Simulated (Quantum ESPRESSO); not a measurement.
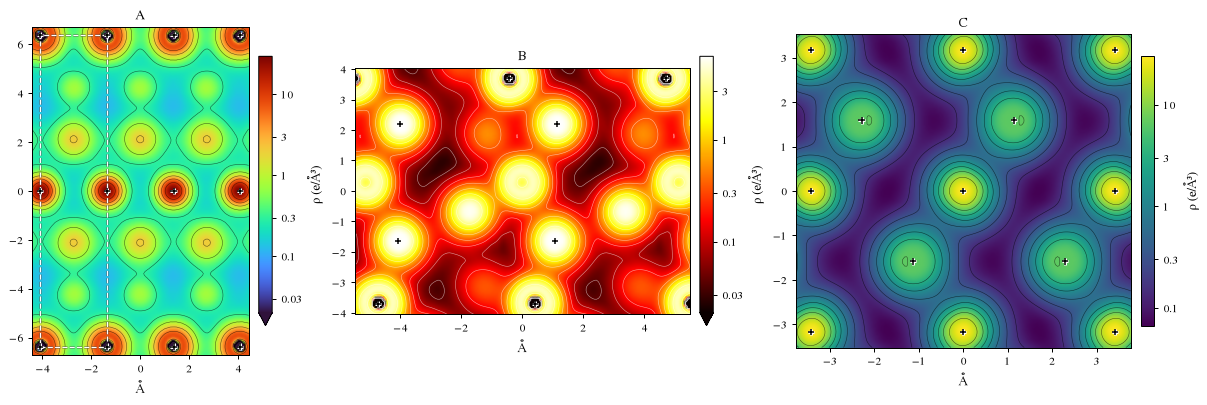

The valence electron density of 3 systems, each on a plane through atoms (crosses mark nuclei in the plane).

Computed with Kohn-Sham DFT of a periodic cell, PBE, SSSP 1.3 efficiency PBE in Quantum ESPRESSO 7.5.

System 1: ZrO2, the (011̄) plane of the conventional cell. Space group P2₁/c; computed pressure about 4 GPa in this cell.

System 2: CuO, the (101̄) plane of the conventional cell. Space group C2/c; computed pressure about 5 GPa in this cell.

System 3: CuPt, the (010) plane of the conventional cell. Space group R-3m; a cell that goes back to a database of computed crystals (as listed there, or changed since), not necessarily the ambient phase; computed pressure about 5 GPa in this cell.

```yaml
crystal:
  lattice:
    - [2.72459, 0.00000, 0.00000]
    - [-1.36230, 2.35957, 0.00000]
    - [0.00000, 0.00000, 12.73336]
  atoms:
    - { symbol: Pt, position: [0.33333, 0.66667, 0.16667] }
    - { symbol: Pt, position: [0.00000, 0.00000, 0.50000] }
    - { symbol: Pt, position: [0.66667, 0.33333, 0.83333] }
    - { symbol: Cu, position: [0.00000, 0.00000, 0.00000] }
    - { symbol: Cu, position: [0.66667, 0.33333, 0.33333] }
    - { symbol: Cu, position: [0.33333, 0.66667, 0.66667] }
```

**Match each panel to its system.**

Panel A is system 3, CuPt: the plane holds Pt and Cu. Pt–Pt (2.72 Å): the density is about 0.42 e/Å³ at the midpoint. Panel B is system 1, ZrO2: the plane holds Zr and O. Zr–O (2.15 Å): ρ at the midpoint is about 0.59 e/Å³. Panel C is system 2, CuO: the plane holds Cu and O. Cu–O (1.95 Å): the density is about 0.62 e/Å³ at the midpoint.

Timing: 3 timed runs behind this (PBE single point; inputs of 2 to 12 atoms) took 57 s to 2.4 min of wall time each, on 1 to 2 threads or MPI ranks of various Arm Neoverse and Intel Xeon processors. The hosts were shared with other jobs.
